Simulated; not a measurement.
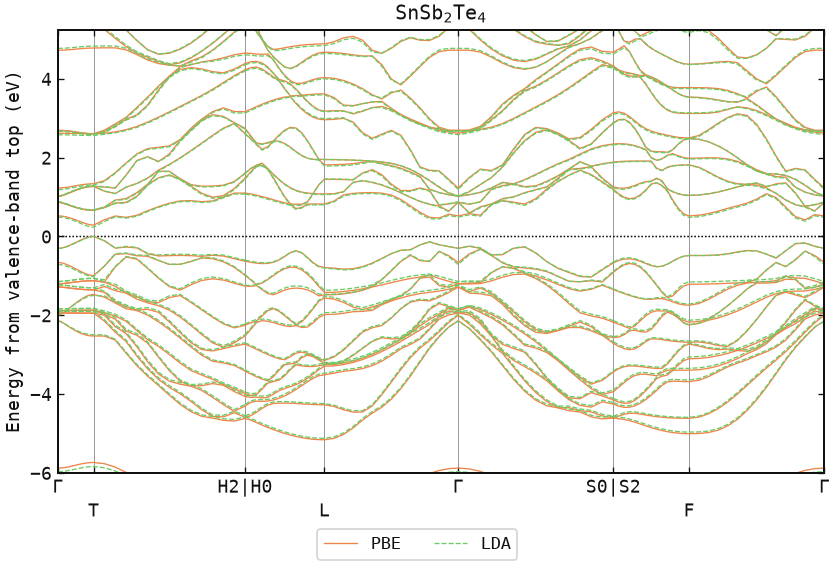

Band structures of SnSb2Te4, space group R-3m, 7 atoms in the cell, by two methods on the same cell. Each is counted from its own valence-band top.

> What changes from one method to the other?

PBE gives a gap of 0.29 eV along the path and LDA gives a gap of 0.23 eV along the path. Over the top 3 filled bands the two differ by 0.02 eV on average.

Settings. PBE: DFT PBE, scalar-relativistic, plane waves, PAW, no spin polarisation, 12×12×12 k mesh, 420 eV cutoff, Gaussian smearing of 0.02 eV. LDA: DFT LDA, scalar-relativistic, plane waves, PAW, no spin polarisation, 12×12×12 k mesh, 420 eV cutoff.

Spin-orbit coupling is left out, which matters for Te and Sb.

Wall times with 7 atoms in the input: PBE single point, 5.6 min; LDA single point, 6.1 min. They ran on 2 threads of Arm Neoverse V2. Each time covers all that its run computed. The hosts were shared, and the program was a development build.
